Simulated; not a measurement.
# MoTe2: 9 runs along one coordinate

System: MoTe2 (P2₁/m, 6 atoms in the cell).
Method: DFT PBE, scalar-relativistic, plane waves, PAW, no spin polarisation.

The 9 runs differ only in the geometry, by a shift of atoms along one path in a fixed cell. The shift s is measured from run 5: Te1 moves along the Cartesian direction (0.71, 0.71, 0.00), and Te2, Te3, Te4, Mo5 and Mo6 with it in fixed proportion. The structure derives from an entry of the Crystallography Open Database.

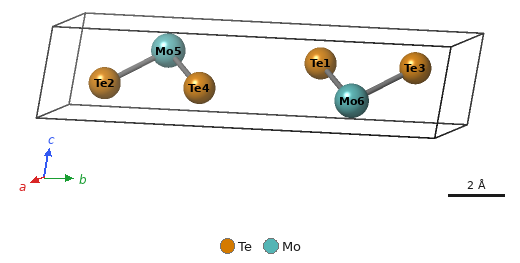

Figure 1. The structure of run 5 (ball-and-stick view of the cell of the calculation, set on other vectors, seen slightly off an axis; atoms are numbered from 1 in the order of the input).

## Input of run 5
```yaml
crystal:
  lattice:
    - [3.5570664331, 0.0, 0.0]
    - [-1.7785332165, 3.080509894, 0.0]
    - [0.0, 0.0, 15.204718658]
  atoms:
    - { symbol: Te, position: [0.3646893705, 0.689620879, 0.6310943552] }
    - { symbol: Te, position: [0.6353106295, 0.310379121, 0.1310943552] }
    - { symbol: Te, position: [0.3646893705, 0.689620879, 0.8689056448] }
    - { symbol: Te, position: [0.6353106295, 0.310379121, 0.3689056448] }
    - { symbol: Mo, position: [0.3020442706, 0.643761483, 0.25] }
    - { symbol: Mo, position: [0.6979557294, 0.356238517, 0.75] }
basis:
  ecutwfc: 420
kpoints:
  mp_grid: { grid: [12, 12, 2] }
hamiltonian:
  xc: pbe
scf:
  occupations: { method: gaussian, width: 0.05 }
output:
  forces: true
  stress: true
  eigenvalues: true
```

Command:
```bash
dft run input.yaml --threads 2 --pin off --max-ram 5120MiB --backend cpu --events-out ev --progress --plain --runs-dir out
```

Run 6 differs from it as follows:
```diff
-    - { symbol: Te, position: [0.3646893705, 0.689620879, 0.6310943552] }
-    - { symbol: Te, position: [0.6353106295, 0.310379121, 0.1310943552] }
-    - { symbol: Te, position: [0.3646893705, 0.689620879, 0.8689056448] }
-    - { symbol: Te, position: [0.6353106295, 0.310379121, 0.3689056448] }
-    - { symbol: Mo, position: [0.3020442706, 0.643761483, 0.25] }
-    - { symbol: Mo, position: [0.6979557294, 0.356238517, 0.75] }
+    - { symbol: Te, position: [0.3960454076, 0.7125750913, 0.6310943552] }
+    - { symbol: Te, position: [0.6039545924, 0.2874249087, 0.1310943552] }
+    - { symbol: Te, position: [0.3960454076, 0.7125750913, 0.8689056448] }
+    - { symbol: Te, position: [0.6039545924, 0.2874249087, 0.3689056448] }
+    - { symbol: Mo, position: [0.2707552078, 0.6208562993, 0.25] }
+    - { symbol: Mo, position: [0.7292447922, 0.3791437007, 0.75] }
```

## Results, with one run withheld

```tsv
run	shift s of Te1 (Å)	free energy per atom, from the lowest run given (meV)	pressure (GPa)	gap on the mesh (eV)	force along the path (eV/Å)
1	−0.5000	4.51	0.15	1.01	0.133
2	−0.4000	2.48	0.09	1.00	0.108
3	−0.3000	0.96	0.05	1.00	0.074
4	−0.2000	0.03	0.02	1.00	0.037
5	0.0000	0.00	0.02	1.00	−0.032
6	0.1000	?	?	?	?
7	0.2000	1.79	0.07	1.01	−0.068
8	0.2500	2.37	0.09	1.01	−0.071
9	0.3000	2.96	0.11	1.01	−0.071
```

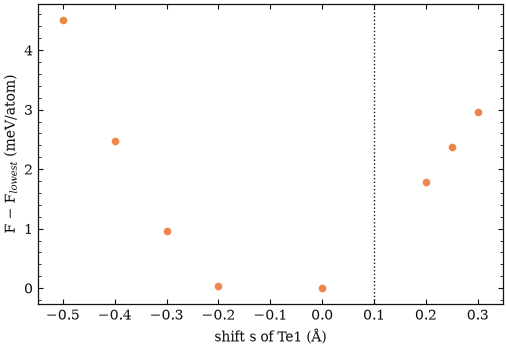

Figure 2. Free energy per atom of the runs given; the dotted line marks run 6.

Estimate the energy of run 6 from the others.

A cubic polynomial in the coordinate, fitted to the 8 runs given, misses them by at most 0.08 meV per atom. With x = s + 0.0812, it reads F = −0.1744 + 0.772 x + 24.212 x² − 11.034 x³ (meV per atom). At run 6 it gives 0.69 meV per atom, and the run itself gives 0.74. The slope of the fit gives a force −dF/ds of −0.051 eV/Å along the path (summed over the atoms that move), and the printed forces give −0.055 eV/Å. The fit has its minimum at s = −0.0970 Å.

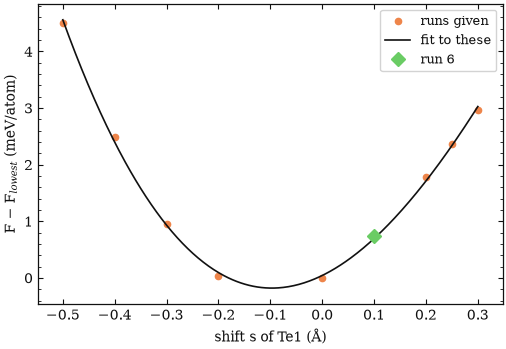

Figure 3. The fit and the withheld run.

## Output, shortened to warnings, some set-up lines, iterations and results (run 6)
```
Basis set: ecut = 420 eV, 3201 PW (Γ), exchange–correlation on 48×48×216 points (8 copies of the dense FFT grid, shifted against one another)
Symmetry: 4 space group operations
k-points: 148 of 288
Initial density: superposition of atomic densities (neutral atoms: chi_scale 0, normalization atom), corrected by the library's trained network
[...]
SCF iter   1: F=—  HF=-37833.465920 eV  |F-HF|=—  |Δ(HF+E_count)|=         —  Δρ=4.32e-3  dr2=1.72e-2  ethr=1.77e-3  ⟨swp⟩=7.8  Hψ=32628  notcnv=0  defer=4
SCF iter   2: F=—  HF=-37833.473345 eV  |F-HF|=—  |Δ(HF+E_count)|=   7.43e-3  Δρ=2.50e-3  dr2=5.03e-3  ethr=1.87e-5  ⟨swp⟩=2.0  Hψ=12565  notcnv=0  defer=231
SCF iter   3: F=—  HF=-37833.476522 eV  |F-HF|=—  |Δ(HF+E_count)|=   3.18e-3  Δρ=1.16e-3  dr2=3.22e-3  ethr=5.47e-6  ⟨swp⟩=2.0  Hψ=10058  notcnv=0  defer=16
SCF iter   4: F=—  HF=-37833.476899 eV  |F-HF|=—  |Δ(HF+E_count)|=   3.77e-4  Δρ=1.57e-4  dr2=5.88e-5  ethr=3.50e-6  ⟨swp⟩=2.0  Hψ=9880  notcnv=0  defer=16
SCF iter   5: F=—  HF=-37833.476910 eV  |F-HF|=—  |Δ(HF+E_count)|=   1.15e-5  Δρ=5.87e-5  dr2=1.30e-5  ethr=6.39e-8  ⟨swp⟩=2.0  Hψ=10431  notcnv=0  defer=16
SCF iter   6: F=—  HF=-37833.476917 eV  |F-HF|=—  |Δ(HF+E_count)|=   6.51e-6  Δρ=1.84e-5  dr2=1.34e-6  ethr=1.41e-8  ⟨swp⟩=2.0  Hψ=10268  notcnv=0  defer=16
SCF iter   7: F=—  HF=-37833.476918 eV  |F-HF|=—  |Δ(HF+E_count)|=   7.31e-7  Δρ=5.79e-6  dr2=1.15e-7  ethr=1.46e-9  ⟨swp⟩=2.0  Hψ=10455  notcnv=0  defer=16
SCF iter   8: F=-37833.476918 eV  HF=-37833.476918 eV  |F-HF|=8.60e-9  |Δ(HF+E_count)|=   1.31e-7  Δρ=1.29e-6  dr2=3.10e-9  ethr=1.09e-10  ⟨swp⟩=7.2  Hψ=29847  notcnv=0
SCF 1 converged in 8 iterations: F = -37833.476918 eV  dr2 = 3.10e-9
SCF converged after 8 iterations
Free energy (F): -37833.476918 eV
Harris-Foulkes:  -37833.476918 eV  (|F-HF|=8.60e-9)
Internal energy: -37833.476918 eV  (E = F + TS)
E sigma→0 (E₀):  -37833.476918 eV
Fermi energy:    11.121660 eV
--- Per-component energies (eV) ---
  E_band       = -1299.782104
  E_kinetic    = 1605.520324
  E_local      = -9073.974320  (includes V_loc(G=0)·N_el)
  E_nonlocal   = -952.866239
  E_hartree    = 4903.202633
  E_xc         = -864.077057
  E_vxc        = -874.585385  (∫ρ·V_xc dr)
  E_paw        = -25053.792189  (= ΣΔE_a)
  E_vpaw       = -1810.279915  (= ΣTr[D̂ρ^β])
  E_aug_tail   = -0.000635  (compensation charges beyond the density's cutoff)
  E_ewald      = -8397.489435
  E_smearing   = -0.000000  (= −TS)
  E_closure    = -0.000000  (closes the sum)
  Σ components = -37833.476918   (vs F -37833.476918, Δ=0.00e0)
--- Forces (eV/Å), atoms counted from 1 ---
  atom   1  Te    -0.00619832    -0.00853359     0.00805333
  atom   2  Te     0.00619832     0.00853359     0.00805333
  atom   3  Te    -0.00619832    -0.00853359    -0.00805333
  atom   4  Te     0.00619832     0.00853359    -0.00805333
  atom   5  Mo     0.00372845     0.00593570     0.00000000
  atom   6  Mo    -0.00372845    -0.00593570    -0.00000000
  max |Σ_I F_I| component: 1.73e-18 eV/Å
--- Stress (GPa, compression-positive) ---
       -0.005058      -0.021421       0.000000
       -0.021421       0.021951      -0.000000
        0.000000      -0.000000       0.108571
  P = ⅓ Tr σ = 0.0418 GPa (0.418 kbar)
```

Time and hardware: 9 timed runs behind this (PBE single point; inputs of 6 atoms) needed 17 to 20 s of wall time each (median 17 s), on 2 threads of Intel Xeon 6975P-C (Granite Rapids). The hosts were shared with other jobs. The program was a development build.
